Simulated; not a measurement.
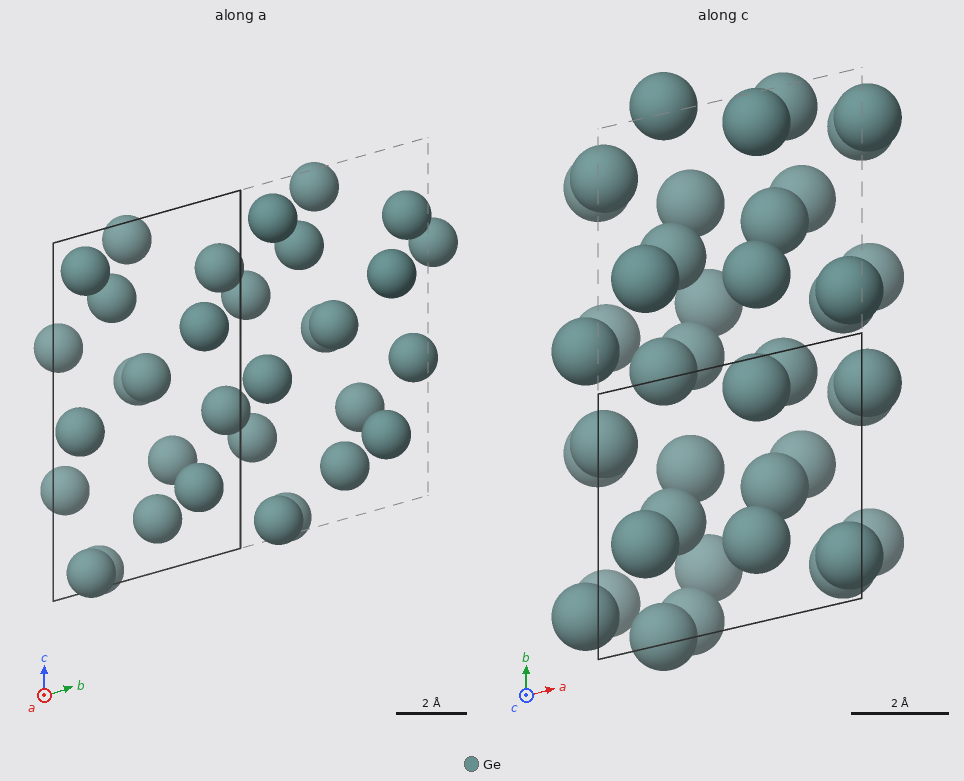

This spheres-only model is shown along the a axis and along the c axis. The picture spans 1×2×1 cells, one simulation cell being drawn with solid lines.

The run was set up as follows:
```yaml
crystal:
  lattice:
    - [4.9460655643, -2.855612285, -1.9700863685]
    - [0.0, 0.0, -5.9102591056]
    - [7.4190983465, 7.1390307124, -3.940172737]
  atoms:
    - { symbol: Ge, position: [0.350175, 0.6373027287, 0.29965] }
    - { symbol: Ge, position: [-0.399825, -0.1126972713, 0.79965] }
    - { symbol: Ge, position: [0.350175, 0.0630472713, 0.29965] }
    - { symbol: Ge, position: [-0.399825, 0.3130472713, 0.79965] }
    - { symbol: Ge, position: [0.0307697012, 0.2034280503, 0.0484576623] }
    - { symbol: Ge, position: [0.2807697012, 0.4534280504, 0.5484576623] }
    - { symbol: Ge, position: [-0.0020834771, 0.7781872613, 0.202745435] }
    - { symbol: Ge, position: [0.2479165229, 0.0281872613, 0.702745435] }
    - { symbol: Ge, position: [0.021838776, -0.1931211349, 0.6477469027] }
    - { symbol: Ge, position: [0.7718387759, 0.5568788652, 0.1477469027] }
    - { symbol: Ge, position: [0.6695802989, 0.4969219497, 0.5508423377] }
    - { symbol: Ge, position: [0.4195802988, 0.2469219496, 0.0508423377] }
    - { symbol: Ge, position: [0.7024334771, -0.0778372613, 0.396554565] }
    - { symbol: Ge, position: [-0.0475665229, 0.1721627387, 0.896554565] }
    - { symbol: Ge, position: [0.1785112241, 0.3934711348, 0.9515530973] }
    - { symbol: Ge, position: [-0.0714887759, 0.1434711349, 0.4515530973] }
basis:
  ecutwfc: 500
kpoints:
  mp_grid: { grid: [7, 7, 4] }
hamiltonian:
  xc: r2scan
scf:
  occupations: { method: gaussian, width: 0.15 }
output:
  forces: true
  stress: true
  eigenvalues: true
```
Run as:
```sh
dft run input.yaml --threads 2 --pin off --max-ram 5120MiB --backend cpu --events-out ev --progress --plain --runs-dir out
```

Electronic-structure method: unnamed code, DFT r2SCAN, scalar-relativistic, plane waves, PAW. Parameters: a cutoff energy of 500 eV, the zone sampled with 7×7×4 points, Gaussian smearing of 0.15 eV, no spin polarisation.

Question: Is it conducting or gapped at this level?

Answer: No gap: in this calculation bands cross the Fermi level.

Question: Would the cell expand or shrink if it could?

Answer: The computed pressure is 22.4 GPa (compressed: it would expand). The stress isn't hydrostatic: its largest component is 28.3 GPa in size.

It goes back to a structure listed in the Materials Project. The cell was then strained or its atoms displaced on purpose. A calculation with the program used it as input.

At this level of theory the run's own cell isn't at rest (compressed, at 22 GPa and forces up to 56.2 eV/Å), so its distances can differ from those at equilibrium, the more so the softer the solid.

The r2SCAN single point behind this (16 atoms in its input) took 6.3 min (wall time) on 2 threads of virtual AMD Turin (Zen 5), with a peak memory of 4 GiB. The host was shared, so the time is rough. The program was a development build.
